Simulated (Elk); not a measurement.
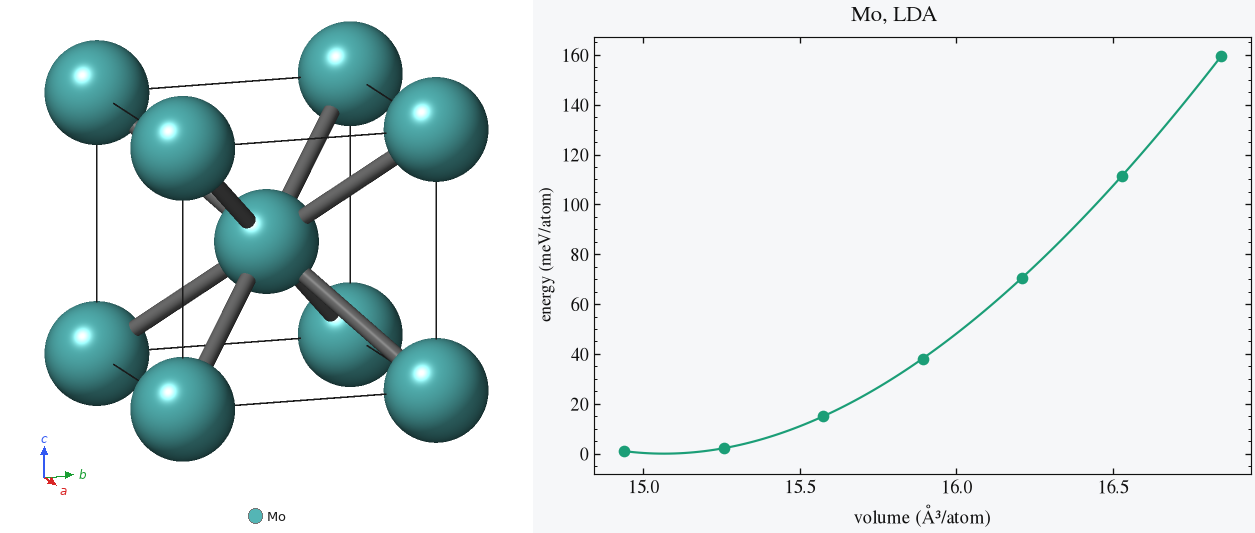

The picture above shows the energy against volume for Mo, space group Im-3m (No. 229). The conventional cell is drawn beside the plot.

Structure:
```yaml
crystal:
  lattice:
    - [-1.58381, 1.58381, 1.58381]
    - [1.58381, -1.58381, 1.58381]
    - [1.58381, 1.58381, -1.58381]
  atoms:
    - { symbol: Mo, position: [0.00000, 0.00000, 0.00000] }
```

Calculation (Elk 11.2.3 (patched build)): all-electron LAPW DFT, no spin polarisation; energies at scaled volumes of the given cell, shape and fractions fixed, counted from the fit's minimum, third-order Birch-Murnaghan fit. Level: LDA.

- k mesh: 12×12×12
- occupations: Fermi–Dirac
- smearing width: 0.05 eV
- potentials: APW+lo converged
- program settings: rgkmax 10

This calculation gives: equilibrium volume 15.07 Å³/atom and bulk modulus 297 GPa.

Now the level changes from LDA to PBEsol. Predict the effect.

The equilibrium volume rises from 15.07 to 15.32 Å³/atom (+1.7 %) and the bulk modulus falls from 297 to 284 GPa (−4.4 %).

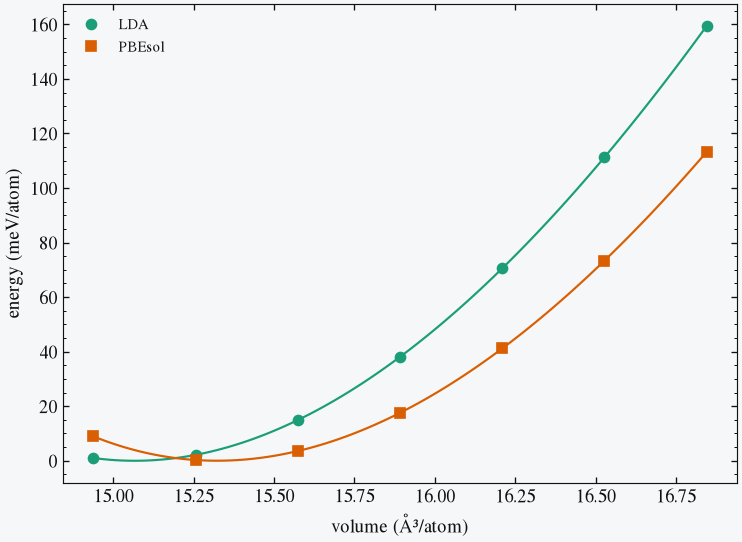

The two results together.

V0 and the bulk modulus come from third-order Birch–Murnaghan fits.

Wall times: LDA equation of state, 98 s on 2 threads of Arm Neoverse V2; PBEsol single point, 2.9 min on 4 threads of Intel Xeon at 2.5 GHz (Skylake/Cascade Lake). Launch command of the longer: `OMP_NUM_THREADS=4 elk`. This isn't a like-for-like benchmark. The hosts were shared with other jobs.
